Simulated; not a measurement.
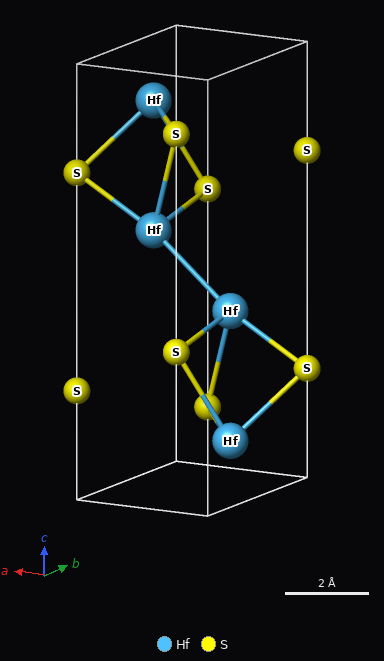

Normal modes of solid Hf$_{2}$S, space group P6₃/mmc (No. 194), at the zone centre. A ball-and-stick model of the cell of the calculation, seen from a free direction.

Computed with DFT LDA, scalar-relativistic, plane waves, PAW.

The input:
```yaml
crystal:
  lattice:
    - [3.3128261875, 0.0, 0.0]
    - [-1.6564130938, 2.8689916366, 0.0]
    - [0.0, 0.0, 11.6063249086]
  atoms:
    - { symbol: Hf, position: [0.6666666667, 0.3333333333, 0.898830512] }
    - { symbol: Hf, position: [0.3333333333, 0.6666666667, 0.398830512] }
    - { symbol: Hf, position: [0.6666666667, 0.3333333333, 0.601169488] }
    - { symbol: Hf, position: [0.3333333333, 0.6666666667, 0.101169488] }
    - { symbol: S, position: [0.0, 0.0, 0.75] }
    - { symbol: S, position: [0.0, 0.0, 0.25] }
basis:
  ecutwfc: 420
kpoints:
  mp_grid: { grid: [12, 12, 4] }
hamiltonian:
  xc: lda
scf:
  occupations: { method: fermi_dirac, width: 0.15 }
output:
  eigenvalues: true
phonons:
  method: dfpt
  eigenvectors: true
  qmesh: [3, 3, 1]
  temperatures: { t_max: 1000, t_step: 100 }
  qpath:
    path:
      - [[0.0, 0.0, 0.0], [0.5, 0.0, 0.0], [0.33333333, 0.33333333, 0.0], [0.0, 0.0, 0.0], [0.0, 0.0, 0.5], [0.5, 0.0, 0.5], [0.33333333, 0.33333333, 0.5], [0.0, 0.0, 0.5]]
      - [[0.5, 0.0, 0.5], [0.5, 0.0, 0.0]]
      - [[0.33333333, 0.33333333, 0.5], [0.33333333, 0.33333333, 0.0]]
    npoints: 8
```

Command:
```bash
dft run input.yaml --threads 4 --pin off --max-ram 12288MiB --backend cpu --events-out ev --progress --plain --runs-dir out
```

The frequencies depend somewhat on the k-mesh and the smearing.

Q: List the optical modes.

A: The calculation's cell holds 6 atoms, so there are 15 optical modes, in 10 levels. The optical modes span 2E₂g + E₂u + E₁g + B₂u + 2B₁g + A₁g + E₁u + A₂u. No level is unstable.

```
level  symmetry  frequency (cm⁻¹)         activity
    1       E₂g                73     Raman-active
    2       E₂u                84           silent
    3       E₁g               112     Raman-active
    4       B₂u               118           silent
    5       B₁g               134           silent
    6       A₁g               153     Raman-active
    7       E₂g               271     Raman-active
    8       E₁u               278  infrared-active
    9       B₁g               330           silent
   10       A₂u               330  infrared-active
```

In this calculation the crystal has no gap, so free carriers would screen its infrared response.

The modes drawn as arrows (one member of each degenerate set), 6 of the levels:

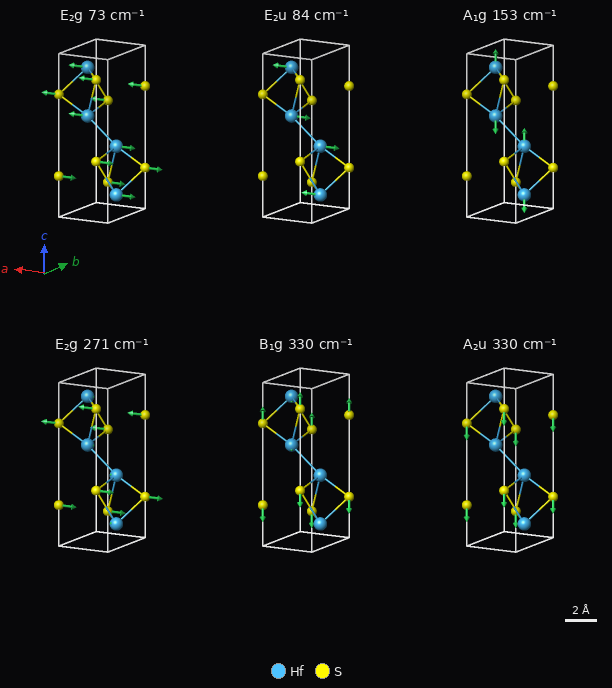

Time and hardware: the LDA phonon run behind this took 28 min on 4 threads of Intel Xeon at 2.5 GHz (Skylake/Cascade Lake), with a peak memory of 5.9 GiB. The host was shared, and the program was a development build.
